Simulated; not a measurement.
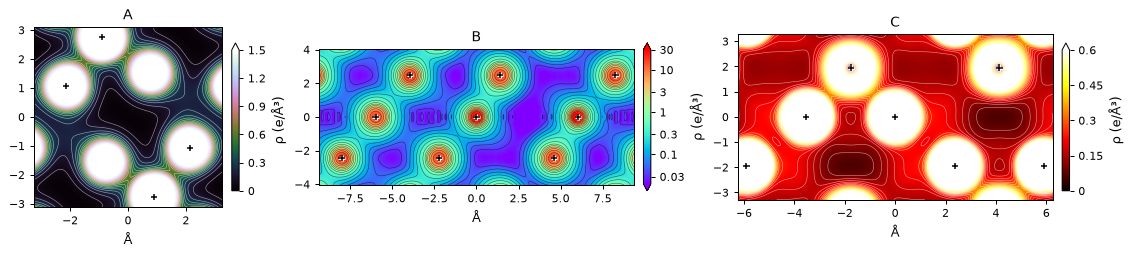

The valence electron density of 3 systems, each on a plane through atoms (crosses mark nuclei in the plane).

Theory: DFT PBE, scalar-relativistic, plane waves, PAW.

System 1: SnO₂, the (111) plane of the conventional cell. Space group P4₂/mnm; a structure from a database of computed crystals, not necessarily the ambient phase.

```
Sn O
1.0
     4.82652    0.00000    0.00000
     0.00000    4.82837    0.00000
     0.00000    0.00000    3.23817
Sn O
2 4
Direct
  0.50000 0.50000 0.50000
  0.00000 0.00000 0.00000
  0.30650 0.30666 0.00000
  0.80650 0.19334 0.50000
  0.19350 0.80666 0.50000
  0.69350 0.69334 0.00000
```

System 2: Hf₂S, the (110) plane of the conventional cell. Space group P6₃/mmc; a structure from a database of computed crystals, not necessarily the ambient phase.

System 3: Ge₂Sb₂Te₅, the (110) plane of the conventional cell. Space group P-3m1; a structure from a database of computed crystals, not necessarily the ambient phase.

**Which map belongs to which system?**

Panel A is system 1, SnO₂: the plane holds Sn and O. Sn–O (2.09 Å): ρ at the midpoint is about 0.61 e/Å³. Panel B is system 3, Ge₂Sb₂Te₅: the plane holds Ge, Sb and Te. Ge–Te (2.84 Å): ρ is about 0.35 e/Å³ halfway. Panel C is system 2, Hf₂S: the plane holds Hf and S. Hf–S (2.63 Å): ρ at the midpoint is about 0.35 e/Å³.

Wall-clock times: PBE cell relaxation (2 runs, 6 to 9 atoms), 42 to 62 s each on 1 to 4 threads; PBE single point (6 atoms), 63 s on one thread. They ran on various AMD EPYC and Intel Xeon processors. Each time covers all that its run computed. The hosts were shared, so the times are rough. The program was a development build.
